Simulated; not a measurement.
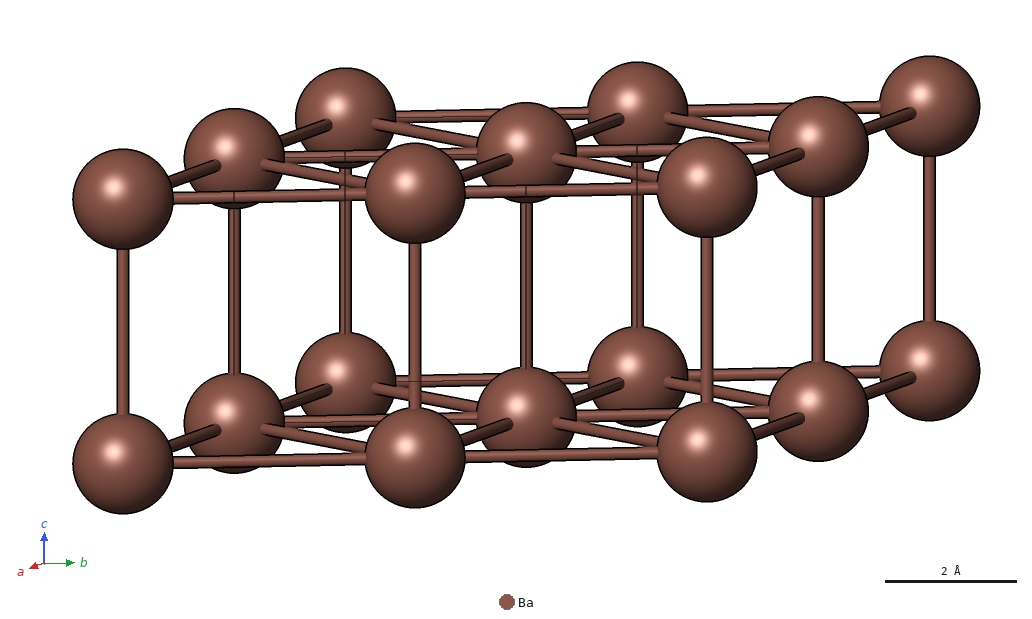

We look at a ball-and-stick model of the crystal slightly off an axis. The conventional unit cell (solid box) is repeated to 2×2×1 cells.

Caption:

The element is barium. The structure has P6/mmm (No. 191) symmetry and a primitive hexagonal lattice. Structure type: simple hexagonal. The cell holds one atom. Ba bonds to eight Ba at about 4.1 to 4.5 Å. The bonds build a three-dimensional framework.

Provenance: a structure listed in the Materials Project. Earlier steps of the study may have refined or changed the cell and positions. It was run through an electronic-structure code as a DFT input.

Timing: the PBE single point behind this took 5 s (wall time) on one thread (processor not recorded). The program was a development build.
